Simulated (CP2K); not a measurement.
## A series of single points on ZrCu

System: ZrCu (Pm-3m, 2 atoms in the cell).
Method: Kohn-Sham DFT of a periodic cell, PBE, GTH-PBE with UZH-TZVP basis, no spin polarisation (CP2K 2026.2).

The 6 runs differ only in the geometry, by an even scaling of the cell at fixed fractional positions. The structure derives from a Materials Project entry.

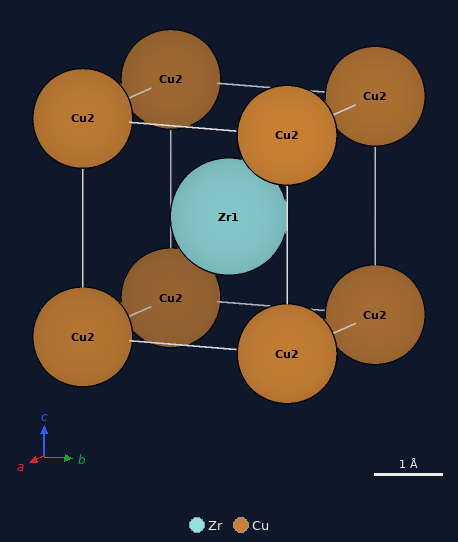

Figure 1. The structure of run 4 (spheres-only view of the cell of the calculation, seen slightly off an axis; atoms are numbered from 1 in the order of the input).

### Input of run 4
```
&GLOBAL
  PROJECT zrcu_eos
  RUN_TYPE ENERGY_FORCE
  PRINT_LEVEL LOW
&END GLOBAL
&FORCE_EVAL
  METHOD QS
  STRESS_TENSOR ANALYTICAL
  &DFT
    BASIS_SET_FILE_NAME BASIS_MOLOPT_UZH
    POTENTIAL_FILE_NAME POTENTIAL_UZH
    WFN_RESTART_FILE_NAME previous-RESTART.kp
    &MGRID
      CUTOFF 450
      REL_CUTOFF 60
      NGRIDS 5
    &END MGRID
    &QS
      METHOD GPW
      EPS_DEFAULT 1.0E-10
    &END QS
    &KPOINTS
      SCHEME MONKHORST-PACK 8 8 8
      GAMMA_CENTERED T
      SYMMETRY T
      SYMMETRY_BACKEND SPGLIB
    &END KPOINTS
    &SCF
      SCF_GUESS RESTART
      EPS_SCF 1.0E-6
      MAX_SCF 100
      ADDED_MOS 16
      CHOLESKY OFF
      EPS_EIGVAL 1.0E-7
      &DIAGONALIZATION ON
        ALGORITHM STANDARD
      &END DIAGONALIZATION
      &MIXING ON
        METHOD BROYDEN_MIXING
        ALPHA 0.4
        BETA 1.5
        NBUFFER 8
      &END MIXING
      &SMEAR ON
        METHOD FERMI_DIRAC
        ELECTRONIC_TEMPERATURE [K] 580.226
      &END SMEAR
    &END SCF
    &XC
      &XC_FUNCTIONAL PBE
      &END XC_FUNCTIONAL
    &END XC
    &PRINT
      &KPOINTS ON
      &END KPOINTS
      &MULLIKEN ON
      &END MULLIKEN
      &MO ON
        ENERGIES T
        OCCUPATION_NUMBERS T
        &EACH
          QS_SCF 0
        &END EACH
        ADD_LAST NUMERIC
      &END MO
    &END PRINT
  &END DFT
  &SUBSYS
    &CELL
      A 3.2742057006 0.0000000000 0.0000000000
      B 0.0000000000 3.2742057006 0.0000000000
      C 0.0000000000 0.0000000000 3.2742057006
      PERIODIC XYZ
    &END CELL
    &COORD
      SCALED
      Zr  0.5000000000 0.5000000000 0.5000000000
      Cu  0.0000000000 0.0000000000 0.0000000000
    &END COORD
    &KIND Zr
      BASIS_SET TZVP-MOLOPT-PBE-GTH-q12
      POTENTIAL GTH-PBE-q12
    &END KIND
    &KIND Cu
      BASIS_SET TZVP-MOLOPT-PBE-GTH-q11
      POTENTIAL GTH-PBE-q11
    &END KIND
    &PRINT
      &ATOMIC_COORDINATES ON
      &END ATOMIC_COORDINATES
      &CELL ON
      &END CELL
      &SYMMETRY ON
      &END SYMMETRY
    &END PRINT
  &END SUBSYS
  &PRINT
    &FORCES ON
    &END FORCES
    &STRESS_TENSOR ON
    &END STRESS_TENSOR
  &END PRINT
&END FORCE_EVAL
```

Command:
```bash
OMP_NUM_THREADS=1 cp2k.psmp -i zrcu_eos.inp -o zrcu_eos.out
```

Run 2 differs from it as follows:
```diff
-      A 3.2742057006 0.0000000000 0.0000000000
-      B 0.0000000000 3.2742057006 0.0000000000
-      C 0.0000000000 0.0000000000 3.2742057006
+      A 3.2087039388 0.0000000000 0.0000000000
+      B 0.0000000000 3.2087039388 0.0000000000
+      C 0.0000000000 0.0000000000 3.2087039388
```

### Results, with one run withheld

| run | volume per atom (Å³) | free energy per atom, from the lowest run given (meV) | pressure (GPa) |
| --- | --- | --- | --- |
| 1 | 16.174 | 52.28 | 12.29 |
| 2 | 16.518 | ? | ? |
| 3 | 16.862 | 13.69 | 5.89 |
| 4 | 17.550 | 0.00 | 0.66 |
| 5 | 17.895 | 1.04 | −1.59 |
| 6 | 18.239 | 6.68 | −3.63 |

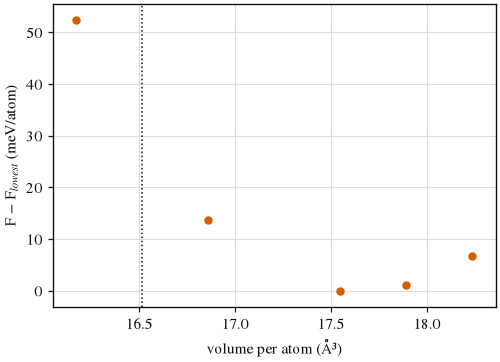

Figure 2. Free energy per atom of the runs given; the dotted line marks run 2.

Fit the runs given and predict run 2.

A cubic polynomial in V^(−2/3) (the Birch–Murnaghan form), fitted to the 5 runs given, misses them by under 0.01 meV per atom. With x = V^(−2/3) − 0.14940 Å⁻², it reads F = 2.1483 + 2512.6 x + 6.7209e+05 x² + 3.0822e+05 x³ (meV per atom). At run 2 it gives 29.55 meV per atom, and the run itself gives 29.55. The slope of the fit gives a pressure −dF/dV of 8.93 GPa there, and the run prints 8.93 GPa. The fit has its minimum at 17.648 Å³ per atom, where V d²F/dV² gives 118 GPa: the bulk modulus at this level, since symmetry fixes the shape and the positions.

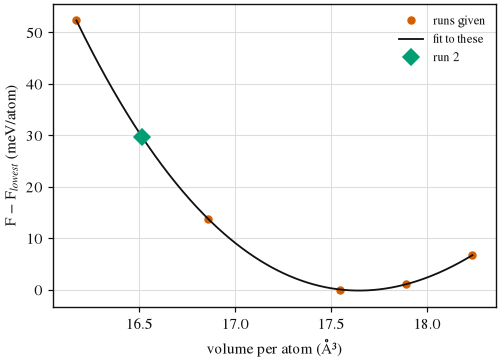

Figure 3. The fit and the withheld run.

### Some lines of the output (run 2)
```
[...]
 CELL| Volume [angstrom^3]:                                            33.036113
 CELL_REF| Volume [angstrom^3]:                                        33.036113
                        Smear method:                                FERMI_DIRAC
  Step     Update method      Time    Convergence         Total energy    Change
  Fermi energy:                                                 0.38718481120920
  Total energy:                                               -94.44843845486247
  Total energy (extrapolated to T->0):                        -94.44798857028412
 MO| E(Fermi):            0.387185 a.u.         10.535835 eV
```

Run times: 6 timed runs behind this (PBE single point; inputs of 2 atoms) needed 99 s to 1.9 min of wall time each (median 1.8 min), on one thread of Arm Neoverse V1. The hosts were shared, so the times are rough.
